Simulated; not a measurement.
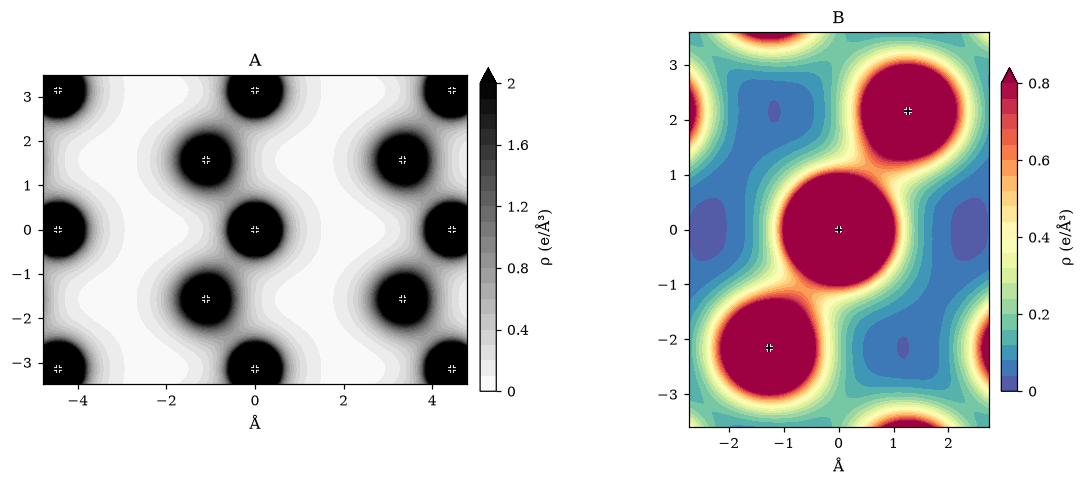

The valence charge density (pseudo) of 2 systems, each on a plane through atoms (crosses mark nuclei in the plane).

Level of theory: DFT, LDA, PAW with the program's default frozen-core files, scalar-relativistic; relaxation of cell and atoms.

System 1: GaN, the (101) plane of the conventional cell. Space group F-43m; a cell that goes back to a database of computed crystals (as listed there, or changed since), not necessarily the ambient phase.

```
Ga N
1.0
     4.44131    0.00000    0.00000
     0.00000    4.44131    0.00000
     0.00000    0.00000    4.44131
Ga N
4 4
Direct
  0.50000 0.00000 0.50000
  0.00000 0.00000 0.00000
  0.00000 0.50000 0.50000
  0.50000 0.50000 0.00000
  0.75000 0.25000 0.75000
  0.25000 0.25000 0.25000
  0.25000 0.75000 0.75000
  0.75000 0.75000 0.25000
```

System 2: PtSe2, the (110) plane of the conventional cell. Space group P-3m1.

Which map belongs to which system?

Answer. Panel A is system 1, GaN: the plane holds Ga and N. Ga–N (1.92 Å): the density is about 0.78 e/Å³ at the midpoint. Panel B is system 2, PtSe2: the plane holds Pt and Se. Pt–Se (2.50 Å): ρ at the midpoint is about 0.59 e/Å³.

Cost: of two timed runs behind this (LDA relaxation; inputs of 2 to 3 atoms), the shorter needed 6.7 s of wall time and the longer 30 s, on one thread of Arm Neoverse V1 or Intel Xeon 6975P-C (Granite Rapids). The hosts were shared, so the times are rough. The program was a development build.
